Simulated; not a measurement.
# HfS2: geometry relaxation (part 1 of 2)

The run: geometry relaxation of HfS2 (slab, 6 atoms in the cell). Method and program: DFT PBE+D3(BJ), scalar-relativistic, plane waves, PAW, PAW set soft_1, no spin polarisation.

The structure derives from a Materials Project entry. The input holds or restrains some coordinates. Forces given for the steps count only the free coordinates.

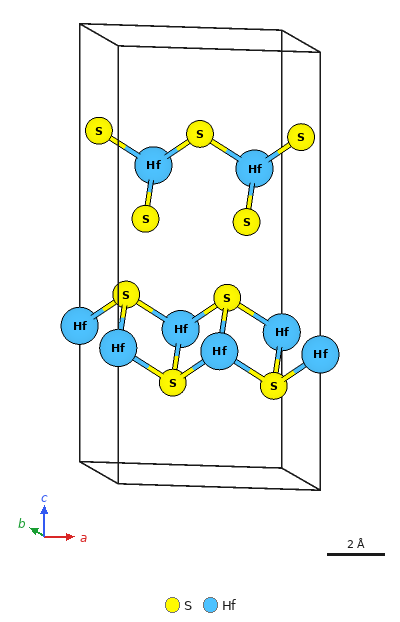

The input geometry (ball-and-stick view of the 2 × 1 repeat of the cell, with the vacuum cut short, seen slightly off an axis). An atom can appear more than once, as a periodic image. Near neighbours in the periodic cell (some may lie outside the picture): S has 3 Hf at 2.54 to 2.55 Å; Hf has 6 S at 2.54 to 2.55 Å.

### Input file
```yaml
crystal:
  lattice:
    - [3.6183523043, 0.0, 0.0]
    - [-1.8091761521, 3.1335850153, 0.0]
    - [0.0, 0.0, 23.3215601229]
  atoms:
    - { symbol: S, position: [0.6666666667, 0.3333333333, 0.1929545012] }
    - { symbol: Hf, position: [0.0, 0.0, 0.2553574386] }
    - { symbol: S, position: [0.3333333333, 0.6666666667, 0.3175838019] }
    - { symbol: S, position: [0.3333333333, 1.1666666667, 0.4534522807] }
    - { symbol: Hf, position: [-0.3333333333, 0.8333333333, 0.5156779527] }
    - { symbol: S, position: [0.0, 1.5, 0.5780782051] }
basis:
  ecutwfc: 420
kpoints:
  mp_grid: { grid: [9, 9, 1] }
hamiltonian:
  xc: pbe
  pseudopotentials: { kind: paw, paw: { folder: soft_1 } }
  dispersion: d3bj
scf:
  occupations: { method: gaussian, width: 0.05 }
output:
  forces: true
  eigenvalues: true
relax:
  adjacent_minimum: "off"
  f_tol: 0.003
  max_steps: 20
  constraints: [{ site: 0 }, { sites: [1, 2, 3, 4, 5], fix: xy }]
efield:
  axis: 3
  dipole_correction: true
  ramp_width: 0.04
```

Run on 1 thread of Arm Neoverse N1, 98 GiB of memory available, shared host.

Launch command:
```bash
dft run input.yaml --threads 1 --pin off --max-ram 3072MiB --backend cpu --events-out ev --progress --plain --runs-dir out
```

### What the program printed
```
Engine: dft, aarch64-unknown-linux-gnu
Pseudopotentials: kind: paw
Pseudopotential: S, paw, valence charge 6, recommended cutoff 420 eV (normal), [file]
Pseudopotential: Hf, paw, valence charge 26, recommended cutoff 420 eV (normal), [file]
Functional definition: PBE
  parameter kappa = 0.804
  parameter beta = 0.06672455060314922
  exchange = pbe_x(kappa = kappa, mu = beta*pi^2/3)
  correlation = pbe_c(beta = beta)
Crystal: 6 atoms, lattice volume = 264.430 Å³
Basis set: ecut = 420 eV, 5093 PW (Γ), exchange–correlation on 50×50×320 points (8 copies of the dense FFT grid, shifted against one another)
Bands: 46, of which v1, the nominal top of the filled ones, is band 38 counted from 1 (37 counted from 0)
Symmetry: 2 space group operations
k-points: 25 of 81 (time reversal used)
Non-local potential: S, projectors of the file, l = 0: 2, l = 1: 2, l = 2: 1
Non-local potential: Hf, projectors of the file, l = 0: 3, l = 1: 2, l = 2: 2, l = 3: 3
PAW form: soft (Blöchl's): semilocal exchange-correlation on the pseudo side does not see the compensation charge
PAW one-centre angular grid: S, 110 points (default); XC on 64 Gauss nodes
PAW one-centre angular grid: Hf, 590 points (default); XC on 64 Gauss nodes
Initial density: superposition of atomic densities (neutral atoms: chi_scale 0, normalization atom)
Initial wavefunctions: pseudopotential atomic-orbital guess
Functional: x = pbe(κ = 0.804, μ = 0.2195149727645171), c = pbe(β = 0.06672455060314922)
SCF iter   1: F=—  HF=-35065.454879 eV  |F-HF|=—  |Δ(HF+E_count)|=         —  Δρ=3.79e-2  dr2=6.08e0  ethr=3.10e-3  p=0.000 e·Å  D=3.33e-6 V/Å  ΔV_dip=-0.00 eV  dr2_dipole=1.14e-8  V_vac-E_F(+/−)=6.76/6.76 eV  ⟨swp⟩=9.2  Hψ=5521  notcnv=0  defer=4
efield: sawtooth ramp at fractional position 0.8655 (placed from the atoms, in the widest stretch of the axis that holds none; the zero of the levels goes with the place), width 0.0400; the density the first Hamiltonian is built on has a dipole p = 0.000 e·Å; the dipole correction subtracts the counter field D = 3.33e-6 V/Å, which shifts the + side's vacuum level by -0.00 eV against the − side's; the planar-averaged density in the ramp window peaks in size at 5.8e-6 e/Å³
preconditioner: auto → Resta (q_TF=auto, 2.216 Å⁻¹)  ε∞=3.3  [insulator: Δε(μ)=2.069 eV  Ē_g=11.545 eV  σ=0.050 eV  W_gap=1.00  n_scr=58 (ndim 8)  ℏωp=17.7 eV  f_vac=0.483  D(μ)=0.00/eV (n_scr^D=0)  ε∞_Penn≈3.3  vacuum switching on, ρ_ref=9.7e-3 e/Å³]
SCF iter   2: F=—  HF=-35063.808810 eV  |F-HF|=—  |Δ(HF+E_count)|=    1.65e0  Δρ=1.52e-2  dr2=6.61e-1  ethr=3.10e-3  p=-0.000 e·Å  D=-2.27e-5 V/Å  ΔV_dip=0.00 eV  dr2_dipole=4.43e-8  V_vac-E_F(+/−)=6.44/6.44 eV  ⟨swp⟩=3.8  Hψ=2521  notcnv=0  defer=60
SCF iter   3: F=—  HF=-35063.697411 eV  |F-HF|=—  |Δ(HF+E_count)|=   1.11e-1  Δρ=6.78e-3  dr2=1.05e-1  ethr=8.69e-4  p=0.000 e·Å  D=2.92e-5 V/Å  ΔV_dip=-0.00 eV  dr2_dipole=5.22e-8  V_vac-E_F(+/−)=6.00/6.00 eV  ⟨swp⟩=2.0  Hψ=1940  notcnv=0  defer=60
SCF iter   4: F=—  HF=-35063.687411 eV  |F-HF|=—  |Δ(HF+E_count)|=   1.00e-2  Δρ=3.30e-3  dr2=1.87e-2  ethr=1.38e-4  p=-0.000 e·Å  D=-1.33e-5 V/Å  ΔV_dip=0.00 eV  dr2_dipole=3.12e-8  V_vac-E_F(+/−)=5.90/5.90 eV  ⟨swp⟩=3.0  Hψ=2247  notcnv=0  defer=60
SCF iter   5: F=—  HF=-35063.689809 eV  |F-HF|=—  |Δ(HF+E_count)|=   2.40e-3  Δρ=6.91e-4  dr2=1.32e-3  ethr=2.46e-5  p=0.000 e·Å  D=3.22e-5 V/Å  ΔV_dip=-0.00 eV  dr2_dipole=3.67e-8  V_vac-E_F(+/−)=5.80/5.80 eV  ⟨swp⟩=2.0  Hψ=1756  notcnv=0  defer=60
SCF iter   6: F=—  HF=-35063.689984 eV  |F-HF|=—  |Δ(HF+E_count)|=   1.75e-4  Δρ=2.03e-4  dr2=1.81e-4  ethr=1.73e-6  p=-0.000 e·Å  D=-9.32e-6 V/Å  ΔV_dip=0.00 eV  dr2_dipole=2.70e-8  V_vac-E_F(+/−)=5.77/5.77 eV  ⟨swp⟩=2.1  Hψ=1910  notcnv=0  defer=60
SCF iter   7: F=—  HF=-35063.690108 eV  |F-HF|=—  |Δ(HF+E_count)|=   1.23e-4  Δρ=1.09e-4  dr2=1.21e-4  ethr=2.38e-7  p=0.000 e·Å  D=3.07e-5 V/Å  ΔV_dip=-0.00 eV  dr2_dipole=3.45e-8  V_vac-E_F(+/−)=5.76/5.76 eV  ⟨swp⟩=2.1  Hψ=1856  notcnv=0  defer=60
SCF iter   8: F=—  HF=-35063.690118 eV  |F-HF|=—  |Δ(HF+E_count)|=   1.05e-5  Δρ=3.87e-5  dr2=1.41e-5  ethr=1.59e-7  p=0.000 e·Å  D=1.14e-6 V/Å  ΔV_dip=-0.00 eV  dr2_dipole=4.29e-9  V_vac-E_F(+/−)=5.76/5.76 eV  ⟨swp⟩=2.0  Hψ=1354  notcnv=0  defer=60
SCF iter   9: F=—  HF=-35063.690121 eV  |F-HF|=—  |Δ(HF+E_count)|=   3.08e-6  Δρ=8.56e-6  dr2=4.19e-7  ethr=1.85e-8  p=0.000 e·Å  D=1.06e-5 V/Å  ΔV_dip=-0.00 eV  dr2_dipole=3.23e-10  V_vac-E_F(+/−)=5.76/5.76 eV  ⟨swp⟩=2.4  Hψ=1916  notcnv=0  defer=60
SCF iter  10: F=-35063.690121 eV  HF=-35063.690121 eV  |F-HF|=5.13e-8  |Δ(HF+E_count)|=   2.35e-7  Δρ=2.91e-6  dr2=3.74e-8  ethr=2.96e-10  p=0.000 e·Å  D=4.38e-7 V/Å  ΔV_dip=-0.00 eV  dr2_dipole=5.23e-9  V_vac-E_F(+/−)=5.75/5.75 eV  ⟨swp⟩=16.0  Hψ=6345  notcnv=0
SCF 1 converged in 10 iterations: F = -35063.690121 eV  dr2 = 3.74e-8
  greatest PAW one-centre occupation: 0.999 electrons in one spin orbital (limit 2), on the Hf atom at site 4 (counted from 0), in its partial waves of l = 0
relax step   1: F+E_penalty+E_count = -35063.69012143 eV  Δ(F+E_penalty+E_count) = +0.000e0 eV  max|allowed force component| = 4.642e-2 eV/Å  Δτ_max = 0.0000 Å  (10 SCF iters, dr2 threshold 2.25e-7 eV, accepted)
Initial density: handed on by an earlier stage of this run
Initial wavefunctions: those handed on with the density
iter 1 solved again at ethr=1.75e-4 eV; its pass at ethr=3.10e-3 eV (dr2=1.33e-1 eV) is discarded
SCF iter   1: F=—  HF=-35063.706004 eV  |F-HF|=—  |Δ(HF+E_count)|=         —  Δρ=7.31e-3  dr2=1.34e-1  ethr=1.75e-4  p=-0.000 e·Å  D=-3.83e-6 V/Å  ΔV_dip=0.00 eV  dr2_dipole=5.84e-3  V_vac-E_F(+/−)=5.75/5.75 eV  ⟨swp⟩=2.0  Hψ=4750  notcnv=0  defer=60
efield: sawtooth ramp at fractional position 0.8655 (handed on by an earlier solve), width 0.0400; the density the first Hamiltonian is built on has a dipole p = -0.000 e·Å; the dipole correction subtracts the counter field D = -3.83e-6 V/Å, which shifts the + side's vacuum level by +0.00 eV against the − side's; the planar-averaged density in the ramp window peaks in size at 1.8e-6 e/Å³
preconditioner: auto → Resta (q_TF=auto, 2.216 Å⁻¹)  ε∞=3.3  [insulator: Δε(μ)=1.072 eV  Ē_g=11.713 eV  σ=0.050 eV  W_gap=1.00  n_scr=58 (ndim 8)  ℏωp=17.7 eV  f_vac=0.499  D(μ)=0.00/eV (n_scr^D=0)  ε∞_Penn≈3.3  vacuum switching on, ρ_ref=9.9e-3 e/Å³]
SCF iter   2: F=—  HF=-35063.694335 eV  |F-HF|=—  |Δ(HF+E_count)|=   1.17e-2  Δρ=3.57e-3  dr2=3.96e-2  ethr=1.75e-4  p=0.020 e·Å  D=1.35e-2 V/Å  ΔV_dip=-0.31 eV  dr2_dipole=5.17e-3  V_vac-E_F(+/−)=5.51/5.83 eV  ⟨swp⟩=3.0  Hψ=1568  notcnv=0  defer=60
SCF iter   3: F=—  HF=-35063.692550 eV  |F-HF|=—  |Δ(HF+E_count)|=   1.78e-3  Δρ=2.27e-3  dr2=1.67e-2  ethr=5.21e-5  p=-0.003 e·Å  D=-1.85e-3 V/Å  ΔV_dip=0.04 eV  dr2_dipole=1.84e-3  V_vac-E_F(+/−)=5.78/5.74 eV  ⟨swp⟩=2.4  Hψ=1919  notcnv=0  defer=60
SCF iter   4: F=—  HF=-35063.691885 eV  |F-HF|=—  |Δ(HF+E_count)|=   6.65e-4  Δρ=3.42e-4  dr2=2.57e-4  ethr=2.19e-5  p=0.002 e·Å  D=1.32e-3 V/Å  ΔV_dip=-0.03 eV  dr2_dipole=3.06e-5  V_vac-E_F(+/−)=5.74/5.77 eV  ⟨swp⟩=2.0  Hψ=1641  notcnv=0  defer=60
SCF iter   5: F=—  HF=-35063.691994 eV  |F-HF|=—  |Δ(HF+E_count)|=   1.09e-4  Δρ=1.61e-4  dr2=2.47e-4  ethr=3.38e-7  p=-0.000 e·Å  D=-3.01e-4 V/Å  ΔV_dip=0.01 eV  dr2_dipole=5.21e-5  V_vac-E_F(+/−)=5.76/5.75 eV  ⟨swp⟩=2.8  Hψ=2039  notcnv=0  defer=60
SCF iter   6: F=—  HF=-35063.691971 eV  |F-HF|=—  |Δ(HF+E_count)|=   2.29e-5  Δρ=5.65e-5  dr2=1.07e-5  ethr=3.25e-7  p=0.001 e·Å  D=5.95e-4 V/Å  ΔV_dip=-0.01 eV  dr2_dipole=1.18e-6  V_vac-E_F(+/−)=5.75/5.77 eV  ⟨swp⟩=2.0  Hψ=1317  notcnv=0  defer=60
SCF iter   7: F=—  HF=-35063.692035 eV  |F-HF|=—  |Δ(HF+E_count)|=   6.36e-5  Δρ=1.72e-5  dr2=1.64e-6  ethr=1.41e-8  p=0.001 e·Å  D=4.25e-4 V/Å  ΔV_dip=-0.01 eV  dr2_dipole=3.50e-8  V_vac-E_F(+/−)=5.76/5.77 eV  ⟨swp⟩=2.2  Hψ=1633  notcnv=0  defer=60
iter 8 did not close the SCF: its close was put off until two iterations running show no level that it waits for move by more than its bar (scf_convergence_deferred on its scf_iter line)
SCF iter   8: F=-35063.692035 eV  HF=-35063.692035 eV  |F-HF|=2.19e-8  |Δ(HF+E_count)|=   1.35e-8  Δρ=6.18e-6  dr2=7.64e-8  ethr=1.77e-10  p=0.001 e·Å  D=4.37e-4 V/Å  ΔV_dip=-0.01 eV  dr2_dipole=5.43e-10  V_vac-E_F(+/−)=5.76/5.77 eV  ⟨swp⟩=13.0  Hψ=6853  notcnv=0
iter 9 did not close the SCF: its close was put off until two iterations running show no level that it waits for move by more than its bar (scf_convergence_deferred on its scf_iter line)
SCF iter   9: F=-35063.692035 eV  HF=-35063.692035 eV  |F-HF|=5.27e-9  |Δ(HF+E_count)|=   1.92e-8  Δρ=2.83e-6  dr2=1.74e-8  ethr=1.01e-10  p=0.001 e·Å  D=4.36e-4 V/Å  ΔV_dip=-0.01 eV  dr2_dipole=2.17e-10  V_vac-E_F(+/−)=5.76/5.77 eV  ⟨swp⟩=3.2  Hψ=4867  notcnv=0
SCF iter  10: F=-35063.692035 eV  HF=-35063.692035 eV  |F-HF|=1.30e-9  |Δ(HF+E_count)|=   7.00e-9  Δρ=1.02e-6  dr2=3.52e-9  ethr=2.29e-11  p=0.001 e·Å  D=4.35e-4 V/Å  ΔV_dip=-0.01 eV  dr2_dipole=1.86e-11  V_vac-E_F(+/−)=5.76/5.77 eV  ⟨swp⟩=3.0  Hψ=4193  notcnv=0
SCF 2 converged in 10 iterations: F = -35063.692035 eV  dr2 = 3.52e-9
  greatest PAW one-centre occupation: 0.999 electrons in one spin orbital (limit 2), on the Hf atom at site 1 (counted from 0), in its partial waves of l = 0
relax step   2: F+E_penalty+E_count = -35063.69203456 eV  Δ(F+E_penalty+E_count) = -1.913e-3 eV  max|allowed force component| = 1.175e-1 eV/Å  Δτ_max = 0.1745 Å  (10 SCF iters, dr2 threshold 1.35e-7 eV, accepted)
SCF iter   1: F=—  HF=-35063.694154 eV  |F-HF|=—  |Δ(HF+E_count)|=         —  Δρ=9.98e-4  dr2=3.04e-3  ethr=3.37e-5  p=0.001 e·Å  D=4.35e-4 V/Å  ΔV_dip=-0.01 eV  dr2_dipole=7.00e-5  V_vac-E_F(+/−)=5.76/5.77 eV  ⟨swp⟩=3.1  Hψ=2468  notcnv=0  defer=60
efield: sawtooth ramp at fractional position 0.8655 (handed on by an earlier solve), width 0.0400; the density the first Hamiltonian is built on has a dipole p = 0.001 e·Å; the dipole correction subtracts the counter field D = 4.35e-4 V/Å, which shifts the + side's vacuum level by -0.01 eV against the − side's; the planar-averaged density in the ramp window peaks in size at 3.7e-6 e/Å³
preconditioner: auto → Resta (q_TF=auto, 2.216 Å⁻¹)  ε∞=3.3  [insulator: Δε(μ)=1.079 eV  Ē_g=11.717 eV  σ=0.050 eV  W_gap=1.00  n_scr=58 (ndim 8)  ℏωp=17.7 eV  f_vac=0.500  D(μ)=0.00/eV (n_scr^D=0)  ε∞_Penn≈3.3  vacuum switching on, ρ_ref=1.0e-2 e/Å³]
SCF iter   2: F=—  HF=-35063.693772 eV  |F-HF|=—  |Δ(HF+E_count)|=   3.82e-4  Δρ=4.82e-4  dr2=7.37e-4  ethr=4.00e-6  p=-0.002 e·Å  D=-1.10e-3 V/Å  ΔV_dip=0.03 eV  dr2_dipole=4.00e-5  V_vac-E_F(+/−)=5.78/5.76 eV  ⟨swp⟩=2.0  Hψ=1627  notcnv=0  defer=60
SCF iter   3: F=—  HF=-35063.693757 eV  |F-HF|=—  |Δ(HF+E_count)|=   1.50e-5  Δρ=3.03e-4  dr2=2.91e-4  ethr=9.70e-7  p=0.000 e·Å  D=2.51e-4 V/Å  ΔV_dip=-0.01 eV  dr2_dipole=1.69e-5  V_vac-E_F(+/−)=5.75/5.76 eV  ⟨swp⟩=2.3  Hψ=1565  notcnv=0  defer=60
SCF iter   4: F=—  HF=-35063.693745 eV  |F-HF|=—  |Δ(HF+E_count)|=   1.24e-5  Δρ=5.89e-5  dr2=1.36e-5  ethr=3.83e-7  p=-0.000 e·Å  D=-2.11e-4 V/Å  ΔV_dip=0.00 eV  dr2_dipole=2.13e-6  V_vac-E_F(+/−)=5.76/5.76 eV  ⟨swp⟩=2.0  Hψ=1455  notcnv=0  defer=60
SCF iter   5: F=—  HF=-35063.693745 eV  |F-HF|=—  |Δ(HF+E_count)|=   3.16e-7  Δρ=2.34e-5  dr2=1.65e-6  ethr=1.79e-8  p=0.000 e·Å  D=5.27e-5 V/Å  ΔV_dip=-0.00 eV  dr2_dipole=3.76e-7  V_vac-E_F(+/−)=5.76/5.76 eV  ⟨swp⟩=2.7  Hψ=1809  notcnv=0  defer=60
SCF iter   6: F=-35063.693745 eV  HF=-35063.693745 eV  |F-HF|=5.23e-7  |Δ(HF+E_count)|=   1.98e-7  Δρ=1.02e-5  dr2=5.31e-7  ethr=1.14e-9  p=-0.000 e·Å  D=-4.90e-5 V/Å  ΔV_dip=0.00 eV  dr2_dipole=1.28e-7  V_vac-E_F(+/−)=5.76/5.76 eV  ⟨swp⟩=13.3  Hψ=6193  notcnv=0
SCF 3 converged in 6 iterations: F = -35063.693745 eV  dr2 = 5.31e-7
relax step   3: F+E_penalty+E_count = -35063.69374486 eV  Δ(F+E_penalty+E_count) = -1.710e-3 eV  max|allowed force component| = 3.276e-3 eV/Å  Δτ_max = 0.0250 Å  (6 SCF iters, dr2 threshold 8.64e-7 eV, accepted)
iter 1 solved again at ethr=6.95e-10 eV; its pass at ethr=3.10e-3 eV (dr2=5.28e-7 eV) is discarded
SCF iter   1: F=—  HF=-35063.693759 eV  |F-HF|=—  |Δ(HF+E_count)|=         —  Δρ=1.02e-5  dr2=5.30e-7  ethr=6.95e-10  p=-0.000 e·Å  D=-4.90e-5 V/Å  ΔV_dip=0.00 eV  dr2_dipole=1.27e-7  V_vac-E_F(+/−)=5.76/5.76 eV  ⟨swp⟩=1.0  Hψ=2900  notcnv=0
efield: sawtooth ramp at fractional position 0.8655 (handed on by an earlier solve), width 0.0400; the density the first Hamiltonian is built on has a dipole p = -0.000 e·Å; the dipole correction subtracts the counter field D = -4.90e-5 V/Å, which shifts the + side's vacuum level by +0.00 eV against the − side's; the planar-averaged density in the ramp window peaks in size at 3.8e-6 e/Å³
preconditioner: auto → Resta (q_TF=auto, 2.216 Å⁻¹)  ε∞=3.3  [insulator: Δε(μ)=1.084 eV  Ē_g=11.716 eV  σ=0.050 eV  W_gap=1.00  n_scr=58 (ndim 8)  ℏωp=17.7 eV  f_vac=0.499  D(μ)=0.00/eV (n_scr^D=0)  ε∞_Penn≈3.3  vacuum switching on, ρ_ref=1.0e-2 e/Å³]
SCF iter   2: F=—  HF=-35063.693745 eV  |F-HF|=—  |Δ(HF+E_count)|=   1.36e-5  Δρ=5.45e-6  dr2=1.82e-7  ethr=6.95e-10  p=0.000 e·Å  D=1.89e-5 V/Å  ΔV_dip=-0.00 eV  dr2_dipole=4.26e-8  V_vac-E_F(+/−)=5.76/5.76 eV  ⟨swp⟩=2.0  Hψ=1761  notcnv=0
SCF iter   3: F=—  HF=-35063.693745 eV  |F-HF|=—  |Δ(HF+E_count)|=   1.04e-8  Δρ=3.48e-6  dr2=1.81e-8  ethr=2.39e-10  p=-0.000 e·Å  D=-7.29e-6 V/Å  ΔV_dip=0.00 eV  dr2_dipole=8.15e-10  V_vac-E_F(+/−)=5.76/5.76 eV  ⟨swp⟩=2.0  Hψ=1307  notcnv=0
SCF iter   4: F=-35063.693745 eV  HF=-35063.693745 eV  |F-HF|=1.23e-9  |Δ(HF+E_count)|=   1.91e-8  Δρ=8.35e-7  dr2=2.69e-9  ethr=1.18e-11  p=0.000 e·Å  D=1.27e-6 V/Å  ΔV_dip=-0.00 eV  dr2_dipole=3.85e-10  V_vac-E_F(+/−)=5.76/5.76 eV  ⟨swp⟩=5.5  Hψ=5040  notcnv=0
SCF 4 converged in 4 iterations: F = -35063.693745 eV  dr2 = 2.69e-9
relax step   4: F+E_penalty+E_count = -35063.69374537 eV  Δ(F+E_penalty+E_count) = -5.145e-7 eV  max|allowed force component| = 3.448e-3 eV/Å  Δτ_max = 0.0000 Å  (4 SCF iters, accepted)
```
